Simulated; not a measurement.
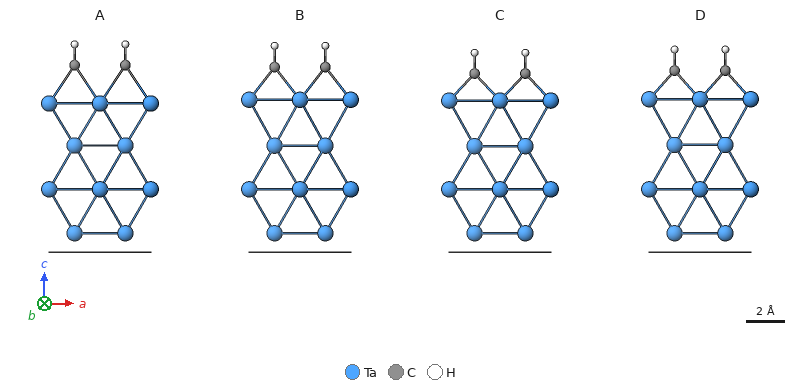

4 geometries from one constrained relaxation of a slab of composition Ta4HC (cut from the Im-3m phase), in shuffled order. The picture is a ball-and-stick view of the 2 × 2 repeat of the cell, outlined in the plane, without the vacuum, seen along the b axis.

Case: CH put at a bridge Ta-Ta site. The slab is the (1 1 0) face of Ta with CH on it. 2 atoms are held fixed.

The calculation used an electronic-structure code, DFT PBEsol, scalar-relativistic, plane waves, PAW. Settings: plane-wave cutoff 420 eV; k-point mesh 11 × 11 × 1; occupations gaussian; smearing width 0.1 eV; no spin polarisation; dipole correction; atoms relaxed in a fixed cell; force threshold 0.03 eV/Å; at most 70 steps.

Order the frames from highest to lowest energy.

Answer. A, B, D, C. They are steps 0, 1, 2, 6, at +1.242 eV per cell of the calculation, +0.323 eV per cell of the calculation, +61.8 meV per cell of the calculation relative to the last. The largest moves, 0.44 Å, are those of C and H atoms. Largest moves by element: H 0.44 Å, C 0.44 Å, Ta 0.15 Å. The lattice vectors keep their values. Some distances before and after: C–Ta 2.469 → 2.012 Å, C–Ta 3.388 → 3.071 Å, Ta–Ta 2.759 → 2.913 Å, Ta–Ta 3.210 → 3.343 Å. Among the angles between lasting bonds that change: Ta–C–Ta 70.2° → 89.8°, Ta–C–H 144.9° → 135.1°. The energy falls by 1.242 eV per cell of the calculation in 5 accepted moves (6 points after the start). The largest force component left free by the constraints goes from 4.2 to 0.019 eV/Å. 1 step only repeated the SCF at the same geometry. The run took 120 s on 2 threads of Intel(R) Xeon(R) Platinum 8488C (Sapphire Rapids), with other jobs on the host, peak memory 0.69 GiB.

Limits of the set-up: the periodic images lie only 2.8 Å apart, so the values are limited by the cell's size.
